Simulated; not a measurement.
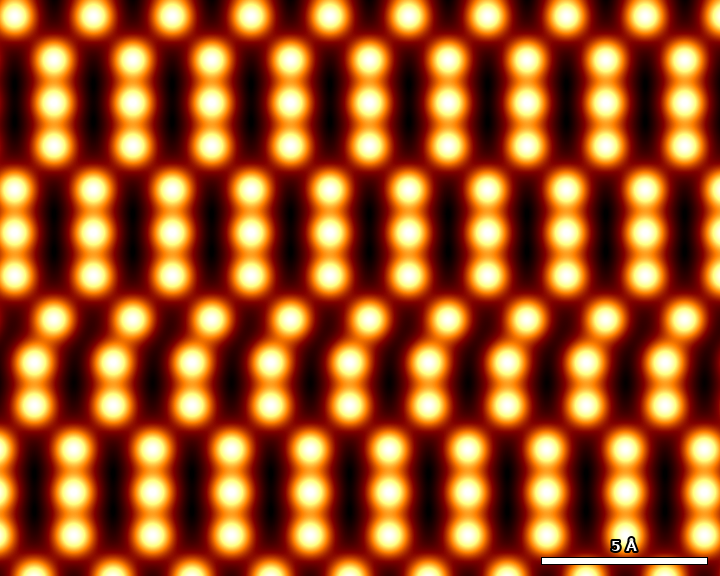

iDPC-like image of Ti (P6/mmm, No. 191) along [101]. Simulated as the projected potential of neutral atoms (B = 0.3 Å²) blurred by a 0.59 Å probe, the thin-sample limit of integrated differential phase contrast. The display is stretched by a gamma of 0.65; percentages refer to the linear signal.

One planar defect was built into the perfect crystal by geometry alone, without relaxation. Host structure: coordinates from a relaxation with DFT PBE, scalar-relativistic, plane waves, PAW.

> Find the planar defect and say what kind it is.

A planar fault (a stacking fault) runs horizontally about 10 Å below the top edge. The part above it is shifted along the boundary by 1/4 of the 2.41 Å repeat of the rows (0.6 Å to the right, the same as 1.8 Å to the left); both parts keep the same orientation.

Timing: the PBE cell relaxation behind this (3 atoms in its input) took 37 s of wall time on one thread (processor not recorded). The program was a development build.
